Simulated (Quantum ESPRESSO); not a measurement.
## Geometry relaxation of SiC

The run: geometry relaxation of SiC (P6₃mc, 12 atoms in the cell). Method and program: Kohn-Sham DFT of a periodic cell, PBE with D3, PseudoDojo 0.5 SR PBE standard, no spin polarisation (Quantum ESPRESSO 7.5).

The structure derives from an entry of the Crystallography Open Database.

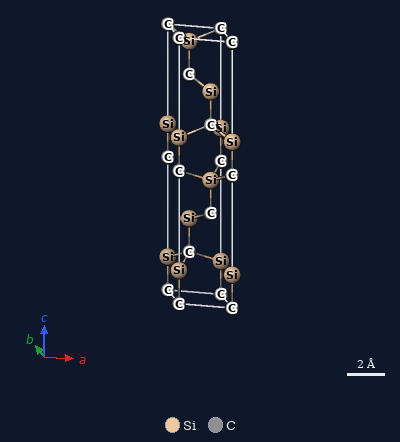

The input geometry (ball-and-stick view of the cell of the calculation, seen slightly off an axis). An atom can appear more than once, as a periodic image.

Input file
```python
import numpy as np
from ase.calculators.espresso import Espresso, EspressoProfile
from ase.io import read

atoms = read('POSCAR')

input_data = {
    'control': {'calculation': 'scf', 'prefix': 'pwscf', 'outdir': './tmp', 'tprnfor': True, 'tstress': True, 'disk_io': 'low'},
    'system': {'ecutwfc': 82.0, 'nbnd': 33, 'occupations': 'smearing', 'smearing': 'mp', 'degauss': 0.01469973, 'vdw_corr': 'grimme-d3', 'dftd3_version': 3},
    'electrons': {'conv_thr': 2.4e-09, 'electron_maxstep': 120, 'mixing_beta': 0.5},
}
pseudopotentials = {'C': 'C.upf', 'Si': 'Si.upf'}
profile = EspressoProfile(command='pw.x', pseudo_dir='pseudo')
dft = Espresso(profile=profile, input_data=input_data, pseudopotentials=pseudopotentials, kpts=(7, 7, 1), koffset=(0, 0, 0))
atoms.calc = dft

from ase.optimize import LBFGS
done = LBFGS(atoms, trajectory='opt.traj').run(fmax=0.02, steps=30)
print('converged', done)
print(f'energy {atoms.get_potential_energy():.8f} eV')
print('forces (eV/A)')
print(np.round(atoms.get_forces(), 6))
print('stress (eV/A^3, Voigt)')
print(np.round(atoms.get_stress(), 8))
print(f'Fermi level {dft.get_fermi_level():.4f} eV')
```

File POSCAR
```
SiC
1.0
    3.0950000000      0.0000000000      0.0000000000
   -1.5475000000      2.6803486247      0.0000000000
    0.0000000000      0.0000000000     15.1700000000
Si C
6 6
Direct
    0.6666666667      0.3333333333      0.4583000000
    0.3333333333      0.6666666667      0.9583000000
    0.6666666667      0.3333333333      0.7917000000
    0.3333333333      0.6666666667      0.2917000000
    0.0000000000      0.0000000000      0.6250000000
    0.0000000000      0.0000000000      0.1250000000
    0.6666666667      0.3333333333      0.3333000000
    0.3333333333      0.6666666667      0.8333000000
    0.6666666667      0.3333333333      0.6667000000
    0.3333333333      0.6666666667      0.1667000000
    0.0000000000      0.0000000000      0.5000000000
    0.0000000000      0.0000000000      0.0000000000
```

Run as:
```bash
OMP_NUM_THREADS=1 python run.py
```

Log
```
Step          Energy          fmax
LBFGS:    0    -1678.294877        0.149121
LBFGS:    1    -1678.295505        0.077802
LBFGS:    2    -1678.295769        0.020399
LBFGS:    3    -1678.295798        0.015177
converged True
energy -1678.29579753 eV
forces (eV/A)
[[ 0.        0.       -0.015177]
 [-0.       -0.       -0.015177]
 [ 0.       -0.        0.010755]
 [ 0.        0.        0.010755]
 [-0.        0.       -0.008011]
 [ 0.        0.       -0.008011]
 [-0.        0.        0.004774]
 [ 0.        0.        0.004774]
 [-0.        0.        0.006982]
 [ 0.        0.        0.006982]
 [ 0.        0.        0.000677]
 [ 0.       -0.        0.000677]]
stress (eV/A^3, Voigt)
[ 0.00856182  0.00856182  0.00596343 -0.         -0.         -0.        ]
Fermi level 10.3328 eV
```

Trajectory as extended XYZ (Å, eV, eV/Å), 4 frames, from step=0 to step=3
```
12
Lattice="3.0950 0.0000 0.0000 -1.5475 2.6803 0.0000 0.0000 0.0000 15.1700" Properties=species:S:1:pos:R:3:forces:R:3 step=0 energy=-1678.29488
Si    1.5475    0.8934    6.9524    0.0000   0.0000   0.0534
Si    0.0000    1.7869   14.5374    0.0000   0.0000   0.0534
Si    1.5475    0.8934   12.0101    0.0000   0.0000   0.0212
Si    0.0000    1.7869    4.4251    0.0000   0.0000   0.0212
Si    0.0000    0.0000    9.4812    0.0000   0.0000   0.0541
Si    0.0000    0.0000    1.8962    0.0000   0.0000   0.0541
C     1.5475    0.8934    5.0562    0.0000   0.0000  -0.0092
C     0.0000    1.7869   12.6412    0.0000   0.0000  -0.0092
C     1.5475    0.8934   10.1138    0.0000   0.0000   0.0297
C     0.0000    1.7869    2.5288    0.0000   0.0000   0.0297
C     0.0000    0.0000    7.5850    0.0000   0.0000  -0.1491
C     0.0000    0.0000    0.0000    0.0000   0.0000  -0.1491
12
Lattice="3.0950 0.0000 0.0000 -1.5475 2.6803 0.0000 0.0000 0.0000 15.1700" Properties=species:S:1:pos:R:3:forces:R:3 step=1 energy=-1678.29551
Si    1.5475    0.8934    6.9532    0.0000   0.0000   0.0114
Si    0.0000    1.7869   14.5382    0.0000   0.0000   0.0114
Si    1.5475    0.8934   12.0104    0.0000   0.0000   0.0287
Si    0.0000    1.7869    4.4254    0.0000   0.0000   0.0287
Si    0.0000    0.0000    9.4820    0.0000   0.0000   0.0204
Si    0.0000    0.0000    1.8970    0.0000   0.0000   0.0204
C     1.5475    0.8934    5.0560    0.0000   0.0000  -0.0028
C     0.0000    1.7869   12.6410    0.0000   0.0000  -0.0028
C     1.5475    0.8934   10.1143    0.0000   0.0000   0.0200
C     0.0000    1.7869    2.5293    0.0000   0.0000   0.0200
C     0.0000    0.0000    7.5829    0.0000   0.0000  -0.0778
C     0.0000    0.0000   -0.0021    0.0000   0.0000  -0.0778
12
Lattice="3.0950 0.0000 0.0000 -1.5475 2.6803 0.0000 0.0000 0.0000 15.1700" Properties=species:S:1:pos:R:3:forces:R:3 step=2 energy=-1678.29577
Si    1.5475    0.8934    6.9536    0.0000   0.0000  -0.0200
Si    0.0000    1.7869   14.5386    0.0000   0.0000  -0.0200
Si    1.5475    0.8934   12.0112    0.0000   0.0000   0.0204
Si    0.0000    1.7869    4.4262    0.0000   0.0000   0.0204
Si    0.0000    0.0000    9.4827    0.0000   0.0000  -0.0086
Si    0.0000    0.0000    1.8977    0.0000   0.0000  -0.0086
C     1.5475    0.8934    5.0559    0.0000   0.0000   0.0048
C     0.0000    1.7869   12.6409    0.0000   0.0000   0.0048
C     1.5475    0.8934   10.1149    0.0000   0.0000   0.0099
C     0.0000    1.7869    2.5299    0.0000   0.0000   0.0099
C     0.0000    0.0000    7.5805    0.0000   0.0000  -0.0066
C     0.0000    0.0000   -0.0045    0.0000   0.0000  -0.0066
12
Lattice="3.0950 0.0000 0.0000 -1.5475 2.6803 0.0000 0.0000 0.0000 15.1700" Properties=species:S:1:pos:R:3:forces:R:3 step=3 energy=-1678.29580
Si    1.5475    0.8934    6.9533    0.0000   0.0000  -0.0152
Si    0.0000    1.7869   14.5383    0.0000   0.0000  -0.0152
Si    1.5475    0.8934   12.0116    0.0000   0.0000   0.0108
Si    0.0000    1.7869    4.4266    0.0000   0.0000   0.0108
Si    0.0000    0.0000    9.4826    0.0000   0.0000  -0.0080
Si    0.0000    0.0000    1.8976    0.0000   0.0000  -0.0080
C     1.5475    0.8934    5.0560    0.0000   0.0000   0.0048
C     0.0000    1.7869   12.6410    0.0000   0.0000   0.0048
C     1.5475    0.8934   10.1151    0.0000   0.0000   0.0070
C     0.0000    1.7869    2.5301    0.0000   0.0000   0.0070
C     0.0000    0.0000    7.5801    0.0000   0.0000   0.0007
C     0.0000    0.0000   -0.0049    0.0000   0.0000   0.0007
```

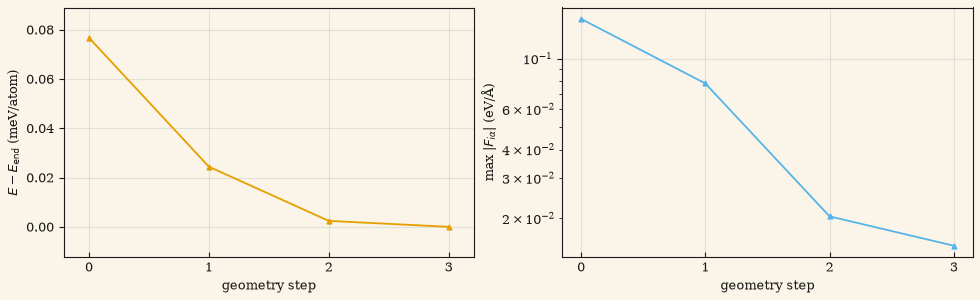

Progress of the relaxation, step by step (steps are counted from 0). The energy falls by 0.1 meV per atom in 3 geometry steps. The largest force component goes from 0.15 to 0.015 eV/Å. The largest moves, 0.005 Å, are those of C11 and C12. By element the largest moves are C 0.005 Å, Si 0.002 Å. The cell stays as it was. The space group stays P6_3mc (No. 186). (Atoms are counted from 1 in the order of the input.)

Results in brief

```json
{"quantity": "outcome", "value": "converged"}
{"quantity": "space group (tolerance 0.01 Å)", "value": "P6₃mc (186)"}
{"quantity": "electrons treated", "value": "48"}
{"quantity": "free energy", "value": "−1678.2959 eV"}
{"quantity": "Fermi energy", "value": "10.333 eV"}
{"quantity": "gap on the k-point mesh", "value": "2.18 eV"}
{"quantity": "pressure", "value": "−1.23 GPa"}
{"quantity": "final volume", "value": "125.85 Å³"}
{"quantity": "largest force (length of the vector) at the end", "value": "0.015 eV/Å"}
{"quantity": "final cell", "value": "a = 3.095 Å, b = 3.095 Å, c = 15.170 Å, α = 90.00°, β = 90.00°, γ = 120.00°"}
{"quantity": "hardware", "value": "1 thread of AMD EPYC (Zen 3), 24 GiB of memory available, shared host"}
{"quantity": "wall time", "value": "3.7 min"}
{"quantity": "peak memory", "value": "0.19 GiB"}
```

Points of doubt noted for this run: coarse mesh.
